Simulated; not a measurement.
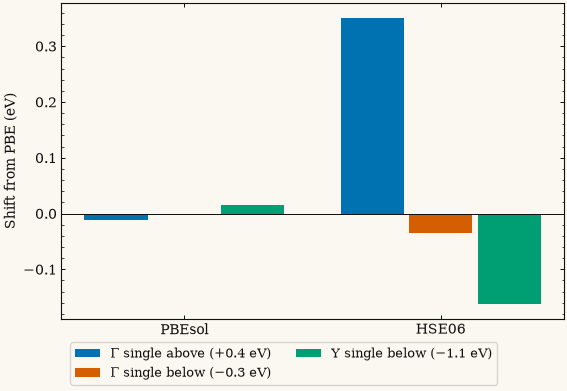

Levels near the Fermi level of WP₂, space group C2/m (No. 12), 6 atoms in the primitive cell (a = 4.54 Å, b = 4.54 Å, c = 7.47 Å, α = 117.36°, β = 117.36°, γ = 40.88°), a metal, by three methods on one cell, as shifts from PBE. Each level is counted from the Fermi level of its run and named by k point, degeneracy (spin aside) and side; the legend gives its PBE energy. In reduced coordinates of the cell that was run, Y is (0, 0, −0.5).

> Which method departs most from PBE, and how?

HSE06: it moves Γ single above by +0.35 eV, Γ single below by −0.03 eV and Y single below by −0.16 eV. Exact exchange pushes filled levels down from the Fermi level and so widens the occupied bands. At these levels the other method stays within 0.02 eV of PBE.

| method | Γ single above (eV) | Γ single below (eV) | Y single below (eV) |
| --- | --- | --- | --- |
| PBE | 0.44 | −0.32 | −1.05 |
| PBEsol | 0.43 | −0.32 | −1.04 |
| HSE06 | 0.80 | −0.35 | −1.22 |

Settings. PBE: built-in PAW, 9×9×4 k mesh, 420 eV cutoff, Fermi-Dirac smearing of 0.05 eV. PBEsol: built-in PAW, 9×9×4 k mesh, 420 eV cutoff, Fermi-Dirac smearing of 0.05 eV. HSE06: built-in PAW, 6×6×4 k mesh, 420 eV cutoff, Fermi-Dirac smearing of 0.05 eV. No run carries moments or holds spin-orbit coupling.

Spin-orbit coupling is left out, which matters for W. PBEsol and HSE06: the PAW data sets were made with another functional. HSE06: the k mesh is thin for exact exchange. The meshes or smearings differ, which moves the Fermi levels.

Wall time of the runs with 6 atoms in the input: PBE single point, 4.8 s on 2 threads of AMD EPYC 7B13 (Zen 3); PBEsol single point, 9.9 s on one thread of Intel Xeon at 2.3 GHz; HSE06 band structure, 97 s on one NVIDIA H100 GPU, with 2 threads of AMD EPYC 7R13 (Zen 3). This isn't a like-for-like benchmark. The hosts were shared, so the times are rough. The program was a development build.
